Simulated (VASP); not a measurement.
System: GaN.

```xyz
4
Lattice="2.1352 -2.1352 0.0000 0.0000 0.0000 -4.2705 2.1352 2.1352 0.0000" Properties=species:S:1:pos:R:3 pbc="T T T"
Ga    1.9852   -0.1500   -2.1352
Ga    1.9852    1.9852    0.0000
N     0.0000    0.0000   -2.1352
N     2.1352    0.0000    0.0000
```

Space group Imm2; a structure from a database of computed crystals, not necessarily the ambient phase; changed on purpose from its base cell (atom 1 (Ga) moved by (-0.150, -0.150) A along x and y); not relaxed (largest force 0.5 eV/Å); computed pressure about −3 GPa in this cell.

The calculation used VASP 6.6.1, Kohn-Sham DFT of a periodic cell, PBEsol, VASP PAW PBE potentials, recommended.

Q: What can the converged valence pseudo-density and electron localisation function tell about the bonding?

A: Ga–N (1.99 Å): the density is about 0.67 e/Å³ at the midpoint; the ELF peaks at about 0.85 in the valence shell of N, 0.6 Å from its nucleus, and is about 0.50 at the midpoint.
Ga–N (2.29 Å): ρ at the midpoint is about 0.37 e/Å³; the ELF peaks at about 0.85 in the valence shell of N, 0.7 Å from its nucleus, and drops to about 0.20 between the two atoms (no shared electron pair shows on this line).

Q: Metal or insulator at this level of theory?

A: It is gapped, with a Kohn–Sham gap of 0.39 eV at the computed k-points (the band edges may lie off the mesh, which would make the gap smaller).

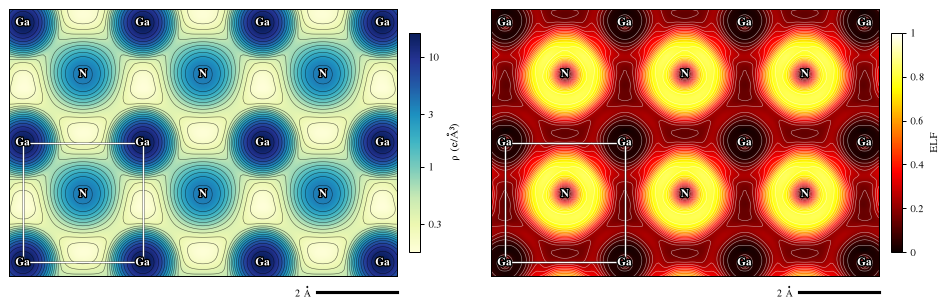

Computed valence pseudo-density and electron localisation function on the (010) plane of the conventional cell, in this order. 

Core electrons are frozen (PAW), and the valence fields are smoothed inside the atomic spheres.

Cost: the PBEsol single point behind this (2 atoms in its input) took 41 s of wall time on one MPI rank of Intel Xeon 6975P-C (Granite Rapids). Launch command: `mpirun -np 1 vasp_std > vasp.out`. The host was shared with other jobs, which can slow a run.
